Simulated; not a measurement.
## Electronic structure of MgO2 in real space

Input

```
crystal:
  lattice:
    - [1.5838234698, 0.9144209066, 3.457370625]
    - [-1.5838234698, 0.9144209066, 3.457370625]
    - [0.0, -1.8288418132, 3.457370625]
  atoms:
    - { symbol: Mg, position: [0.0, 0.0, 0.0] }
    - { symbol: O, position: [0.4687555669, 0.4185293174, 0.4001452341] }
    - { symbol: O, position: [0.6104688213, 0.5602425718, 0.5418584885] }
basis:
  ecutwfc: 420
kpoints:
  mp_grid: { grid: [12, 12, 12] }
hamiltonian:
  xc: pbesol
scf:
  occupations: { method: gaussian, width: 0.05 }
output:
  forces: true
  stress: true
  eigenvalues: true
  write_density: true
  write_potential: true
  elf: true
  volumetric_format: npy
```

Launched as:

```sh
dft run input.yaml --threads 1 --pin off --max-ram 2560MiB --backend cpu --events-out ev --progress --plain --runs-dir out
```

Below, planes, directions and counts refer to the conventional cell (a = 3.17 Å, b = 3.17 Å, c = 3.91 Å, α = 66.11°, β = 66.11°, γ = 60.00°).

Space group P1; a structure from a database of computed crystals, not necessarily the ambient phase; changed on purpose from its base cell (all O atoms moved +0.113 Å, as atom 2 along Cartesian [1 1 0]); not relaxed (largest force 1.0 eV/Å).

All numbers below come from DFT PBEsol, scalar-relativistic, plane waves, PAW.

In a PAW calculation such maps are meaningful between the atoms, not at the nuclei.

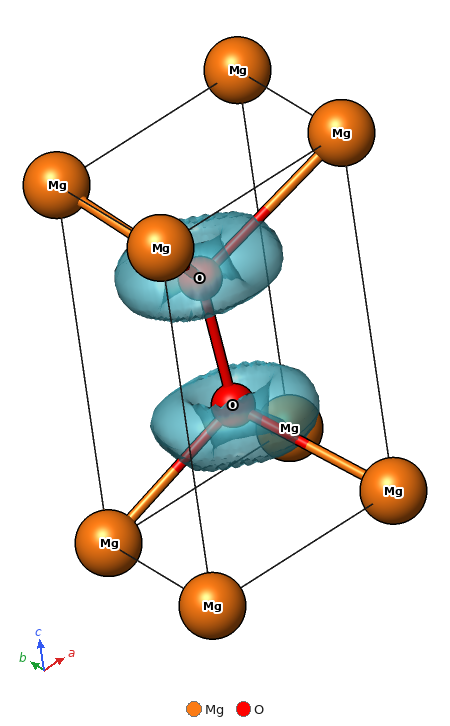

Figure 1. Isosurface of the ELF at 0.8 (cyan), seen slightly off an axis. Core shells and regions of very low density are left out. Sticks mark near contacts.

Question: Describe the localisation domains.

Answer: The surface consists of two regions wrapped around O (the valence shell of each), counted in one cell of 3 atoms. Any copies at cell faces, edges or corners count once.


O–O (1.47 Å): the ELF peaks at about 0.70 between the atoms. Mg–O (1.99 Å): the ELF peaks at about 0.90 in the valence shell of O, 0.6 Å from its nucleus, and is about 0.35 at the midpoint: an ionic contact with no shared pair.

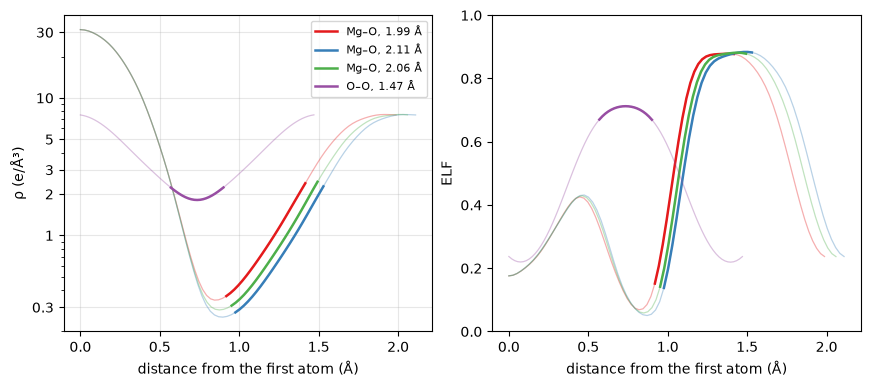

Figure 2. Valence pseudo-density and ELF along straight lines between neighbouring atoms. Thin, pale parts lie inside the atomic spheres.

Question: What can be read from the curves?

Answer: Mg–O (1.99 Å): ρ is about 0.43 e/Å³ halfway; the ELF peaks at about 0.90 in the valence shell of O, 0.6 Å from its nucleus, and is about 0.35 at the midpoint: a largely ionic contact.
Mg–O (2.11 Å): ρ at the midpoint is about 0.33 e/Å³; the ELF peaks at about 0.90 in the valence shell of O, 0.6 Å from its nucleus, and is about 0.35 at the midpoint (a closed-shell, largely ionic contact).
Mg–O (2.06 Å): ρ is about 0.37 e/Å³ halfway; the ELF peaks at about 0.90 in the valence shell of O, 0.6 Å from its nucleus, and is about 0.35 at the midpoint (an ionic contact with no shared pair).
O–O (1.47 Å): ρ at the midpoint is about 1.8 e/Å³; the ELF peaks at about 0.70 between the atoms.

Question: Does the calculation make it a metal, or give it a gap?

Answer: It is gapped, with a Kohn–Sham gap of 2.5 eV at the computed k-points (the band edges may lie off the mesh, which would make the gap smaller).

Run time: the PBEsol single point behind this (3 atoms in its input) needed 29 s of wall time on one thread of Intel Xeon Platinum 8488C (Sapphire Rapids), with a peak memory of 0.71 GiB. The host was shared with other jobs. The program was a development build.
